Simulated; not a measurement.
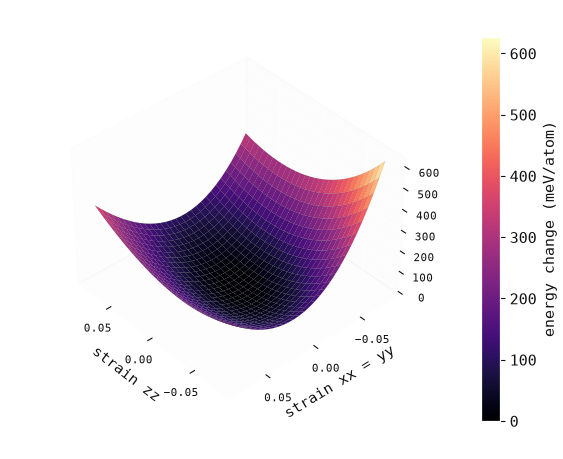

Plotted: map of the energy change over strain zz and strain xx = yy.

How it was computed, with an electronic-structure code: biaxial strain in the xy plane and strain along z of a crystal, fractional coordinates fixed, by plane-wave density functional theory with PAW datasets, free energies less that of the undisturbed cell, pressure positive in compression. Level: PBEsol, no spin polarisation.

For which of these solids was it computed?
A. CsCl, Pm-3m (No. 221), 35.0 Å³/atom
B. ZrO₂, Fm-3m (No. 225), 10.9 Å³/atom
C. LiH, Fm-3m (No. 225), 8.4 Å³/atom

B, ZrO₂: energy change from 0 meV/atom to 627 meV/atom. The others give: LiH, energy change from −1.04 meV/atom to 65.88 meV/atom; CsCl, energy change from 0 meV/atom to 105 meV/atom.

For CsCl, limits of the calculation: reference crystal is not relaxed.

For LiH, limits of the calculation: reference crystal is not relaxed.

For ZrO₂, limits of the calculation: reference crystal is not relaxed.

Time and hardware: 75 of the runs behind this (PBEsol single point; inputs of 2 to 3 atoms) needed 0.58 to 2.1 s of wall time each (median 1.6 s), on one thread (processor not recorded). The program was a development build.
